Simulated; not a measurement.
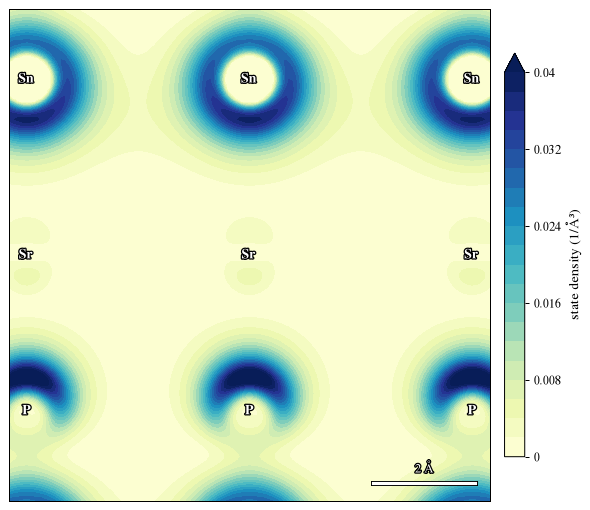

The picture shows: SrSnP. Density of the Kohn–Sham states from −8.2 to −4.6 eV about the Fermi level (a separate group of bands), scaled to one electron a cell: a map on the (100) plane of the conventional cell.

Space group P4/nmm. The cell comes from a database of computed structures, not from a measurement.

These are results of an electronic-structure code, DFT PBE, scalar-relativistic, plane waves, PAW, not measurements.

In a PAW calculation such maps are meaningful between the atoms, not at the nuclei.

Input

```
crystal:
  lattice:
    - [4.38118796, 0.0, 0.0]
    - [0.0, 4.38118796, 0.0]
    - [0.0, 0.0, 8.9822438]
  atoms:
    - { symbol: Sr, position: [0.0, 0.5, 0.66746461] }
    - { symbol: Sr, position: [0.5, 0.0, 0.33253539] }
    - { symbol: Sn, position: [0.5, 0.0, 0.94736924] }
    - { symbol: Sn, position: [0.0, 0.5, 0.05263076] }
    - { symbol: P, position: [0.0, 0.5, 0.32605664] }
    - { symbol: P, position: [0.5, 0.0, 0.67394336] }
basis:
  ecutwfc: 420
  fft_grid_basis: typed
kpoints:
  mp_grid: { grid: [8, 8, 4] }
hamiltonian:
  xc: pbe
  pseudopotentials: { kind: paw }
scf:
  occupations: { method: gaussian, width: 0.05 }
  n_extra_bands: 6
output:
  forces: true
  stress: false
  eigenvalues: true
  bader: false
  write_density: false
  volumetric_format: npy
  band_densities:
    - { e_range: [-0.25, 0.25] }
    - { e_range: [-1.2, 0.0] }
    - { e_range: [0.0, 1.2] }
    - { e_range: [-3.69, -2.45] }
    - { e_range: [-2.45, -1.22] }
    - { e_range: [-8.15, -4.58] }
    - { e_range: [-10.68, -9.6] }
  dos:
    e_range: [-30, 8]
    de: 0.02
    method: { smearing: { sigma: 0.03, scheme: gaussian } }
    projected: { site_lists: { P: [P], Sn: [Sn], Sr: [Sr] } }
checkpoint:
  read: start.run
  write: ck
  compress: false
  write_wavefunctions: false
  write_every: 100000
```

Run with:

```sh
dft run input.yaml --threads 2 --pin off --max-ram 4096MiB --backend cpu --events-out ev --progress --plain --runs-dir out
```

The picture shows the conventional cell (a = 4.38 Å, b = 4.38 Å, c = 8.98 Å, α = 90.00°, β = 90.00°, γ = 90.00°).

### Which atoms and orbitals make up these states?

Löwdin projections on the PAW files' atomic orbitals give Sn 5s (50 %), P 3s (20 %) and Sn 5p (15 %).
In space (atomic cells sized by Bader volumes) the density divides as Sn about 65 %, P about 30 % and Sr little.
The group holds 4 electrons when full, in the cell of the calculation (6 atoms).

Run time: 21 s on 2 threads of Arm Neoverse N1, with other jobs on the host, peak memory 0.53 GiB.
